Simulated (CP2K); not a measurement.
# Energy of ScTe along an even scaling of the cell

System: ScTe (P6₃/mmc, 4 atoms in the cell).
Method: Kohn-Sham DFT of a periodic cell, PBE, GTH-PBE with UZH-TZVP basis, no spin polarisation (CP2K 2026.2).

The 6 runs differ only in the geometry, by an even scaling of the cell at fixed fractional positions. The structure derives from an entry of the Crystallography Open Database.

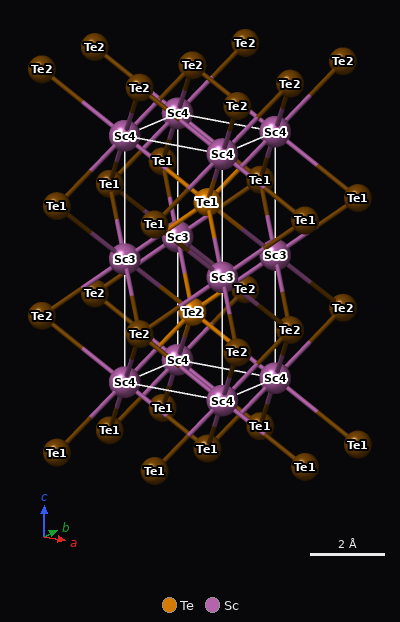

Figure 1. The structure of run 4 (ball-and-stick view of the cell of the calculation, seen slightly off an axis; neighbours outside the cell are drawn fainter; atoms are numbered from 1 in the order of the input).

**Input of run 4**
```
&GLOBAL
  PROJECT scte_eos
  RUN_TYPE ENERGY_FORCE
  PRINT_LEVEL LOW
&END GLOBAL
&FORCE_EVAL
  METHOD QS
  STRESS_TENSOR ANALYTICAL
  &DFT
    BASIS_SET_FILE_NAME BASIS_MOLOPT_UZH
    POTENTIAL_FILE_NAME POTENTIAL_UZH
    WFN_RESTART_FILE_NAME previous-RESTART.kp
    &MGRID
      CUTOFF 450
      REL_CUTOFF 60
      NGRIDS 5
    &END MGRID
    &QS
      METHOD GPW
      EPS_DEFAULT 1.0E-10
    &END QS
    &KPOINTS
      SCHEME MONKHORST-PACK 8 8 4
      GAMMA_CENTERED T
      SYMMETRY T
      SYMMETRY_BACKEND SPGLIB
    &END KPOINTS
    &SCF
      SCF_GUESS RESTART
      EPS_SCF 1.0E-6
      MAX_SCF 100
      ADDED_MOS 20
      CHOLESKY OFF
      EPS_EIGVAL 1.0E-7
      &DIAGONALIZATION ON
        ALGORITHM STANDARD
      &END DIAGONALIZATION
      &MIXING ON
        METHOD BROYDEN_MIXING
        ALPHA 0.4
        BETA 1.5
        NBUFFER 8
      &END MIXING
      &SMEAR ON
        METHOD FERMI_DIRAC
        ELECTRONIC_TEMPERATURE [K] 580.226
      &END SMEAR
    &END SCF
    &XC
      &XC_FUNCTIONAL PBE
      &END XC_FUNCTIONAL
    &END XC
    &PRINT
      &KPOINTS ON
      &END KPOINTS
      &MULLIKEN ON
      &END MULLIKEN
      &MO ON
        ENERGIES T
        OCCUPATION_NUMBERS T
        &EACH
          QS_SCF 0
        &END EACH
        ADD_LAST NUMERIC
      &END MO
    &END PRINT
  &END DFT
  &SUBSYS
    &CELL
      A 4.1492988088 0.0000000000 0.0000000000
      B -2.0746494044 3.5933981763 0.0000000000
      C 0.0000000000 0.0000000000 6.7796039489
      PERIODIC XYZ
    &END CELL
    &COORD
      SCALED
      Te  0.6666666667 0.3333333333 0.7500000000
      Te  0.3333333333 0.6666666667 0.2500000000
      Sc  0.0000000000 0.0000000000 0.5000000000
      Sc  0.0000000000 0.0000000000 0.0000000000
    &END COORD
    &KIND Te
      BASIS_SET TZVP-MOLOPT-PBE-GTH-q6
      POTENTIAL GTH-PBE-q6
    &END KIND
    &KIND Sc
      BASIS_SET TZVP-MOLOPT-PBE-GTH-q11
      POTENTIAL GTH-PBE-q11
    &END KIND
    &PRINT
      &ATOMIC_COORDINATES ON
      &END ATOMIC_COORDINATES
      &CELL ON
      &END CELL
    &END PRINT
  &END SUBSYS
  &PRINT
    &FORCES ON
    &END FORCES
    &STRESS_TENSOR ON
    &END STRESS_TENSOR
  &END PRINT
&END FORCE_EVAL
```

Command:
```bash
OMP_NUM_THREADS=1 cp2k.psmp -i scte_eos.inp -o scte_eos.out
```

Lattice vectors (Å) and fractional positions of run 4:
```
   4.149299    0.000000    0.000000
  -2.074649    3.593398    0.000000
   0.000000    0.000000    6.779604
Te  0.666667  0.333333  0.750000
Te  0.333333  0.666667  0.250000
Sc  0.000000  0.000000  0.500000
Sc  0.000000  0.000000  0.000000
```

Run 3 differs from it as follows:
```diff
-      A 4.1492988088 0.0000000000 0.0000000000
-      B -2.0746494044 3.5933981763 0.0000000000
-      C 0.0000000000 0.0000000000 6.7796039489
+      A 4.0943347369 0.0000000000 0.0000000000
+      B -2.0471673684 3.5457978938 0.0000000000
+      C 0.0000000000 0.0000000000 6.6897972957
```

**Results, with one run withheld**

```csv
run,volume per atom (Å³),"free energy per atom, from the lowest run given (meV)",pressure (GPa)
1,23.289,64.63,8.68
2,23.785,40.96,6.66
3,24.280,?,?
4,25.271,3.24,1.73
5,25.767,0.00,0.39
6,26.262,0.68,−0.81
```

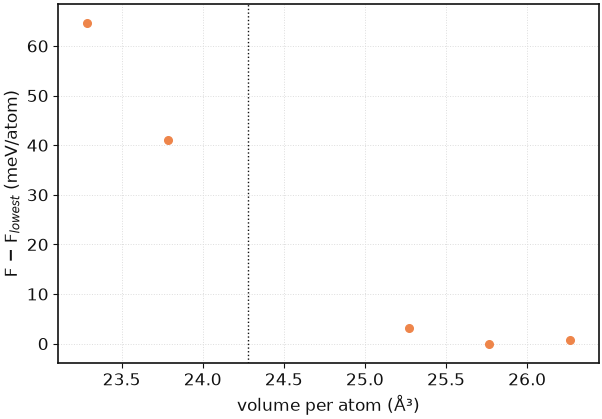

Figure 2. Free energy per atom of the runs given; the dotted line marks run 3.

What should run 3 give?

A cubic polynomial in V^(−2/3) (the Birch–Murnaghan form), fitted to the 5 runs given, misses them by under 0.01 meV per atom. With x = V^(−2/3) − 0.11749 Å⁻², it reads F = 9.7498 + 6000.9 x + 9.0917e+05 x² + 1.0987e+06 x³ (meV per atom). At run 3 it gives 23.24 meV per atom, and the run itself gives 23.22. The slope of the fit gives a pressure −dF/dV of 4.84 GPa there, and the run prints 4.84 GPa. The fit has its minimum at 25.922 Å³ per atom, where V d²F/dV² gives 64.3 GPa. Cell shape and fractional positions are held, so this is the stiffness under even scaling; the relaxed bulk modulus wasn't computed.

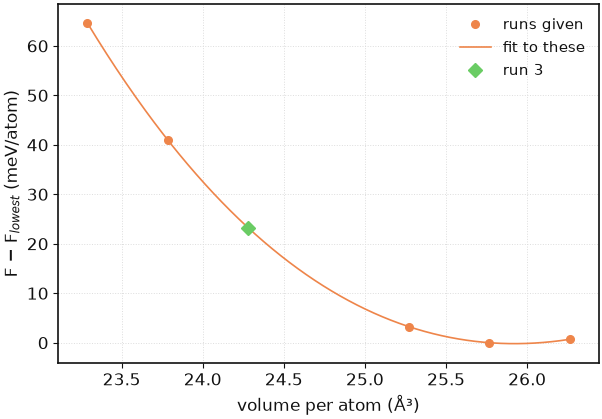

Figure 3. The fit and the withheld run.

**Some lines of the output (run 3)**
```
[...]
 CELL| Volume [angstrom^3]:                                            97.120360
 CELL_REF| Volume [angstrom^3]:                                        97.120360
                        Smear method:                                FERMI_DIRAC
  Step     Update method      Time    Convergence         Total energy    Change
  Fermi energy:                                                 0.32047454326520
  Total energy:                                              -109.78029712456512
  Total energy (extrapolated to T->0):                       -109.77996763374728
 MO| E(Fermi):            0.320475 a.u.          8.720556 eV
```

Run times: 6 timed runs behind this (PBE single point; inputs of 4 atoms) needed 43 to 69 s of wall time each (median 64 s), on one thread of Intel Xeon 6975P-C (Granite Rapids). The hosts were shared with other jobs, which can slow a run.
